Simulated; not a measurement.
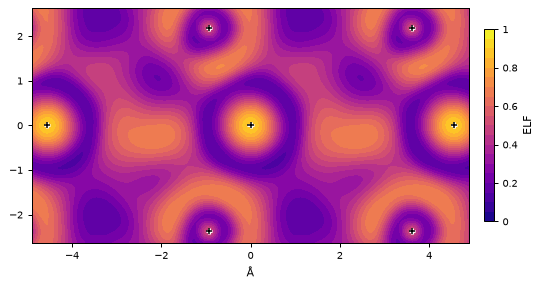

The ELF on a plane through atoms (crosses mark nuclei in the plane).

Computed with Kohn-Sham DFT of a periodic cell, PBEsol, built-in PAW.

Candidates:
A. FeSi, a = 4.55 Å, b = 4.55 Å, c = 4.55 Å, α = 90.00°, β = 90.00°, γ = 90.00°. Space group P2₁3; computed pressure about −17 GPa in this cell; spin-polarised.
B. Pb, a = 3.48 Å, b = 3.48 Å, c = 5.59 Å, α = 90.00°, β = 90.00°, γ = 120.00°. Space group P6₃/mmc.
C. EuF$_{2}$, a = 5.83 Å, b = 5.83 Å, c = 5.83 Å, α = 90.00°, β = 90.00°, γ = 90.00°. Space group Fm-3m; computed pressure about −3 GPa in this cell; no Hubbard U on the f states and no spin–orbit coupling; spin-polarised.

Question: Which system is this?

Answer: Candidate A: FeSi on the (100) plane of the conventional cell, which holds Fe and Si. Fe–Si (2.37 Å): the ELF peaks at about 0.70 in the valence shell of Si, 0.9 Å from its nucleus, and is about 0.45 at the midpoint. Fe–Si (2.55 Å): the ELF peaks at about 0.70 in the valence shell of Si, 0.9 Å from its nucleus, and is about 0.45 at the midpoint.

Run times: 3 timed runs behind this (PBEsol single point; inputs of 2 to 8 atoms) took 3.1 to 13 s of wall time each, on 1 to 4 threads of various Arm Neoverse and Intel Xeon processors. The hosts were shared, so the times are rough. The program was a development build.
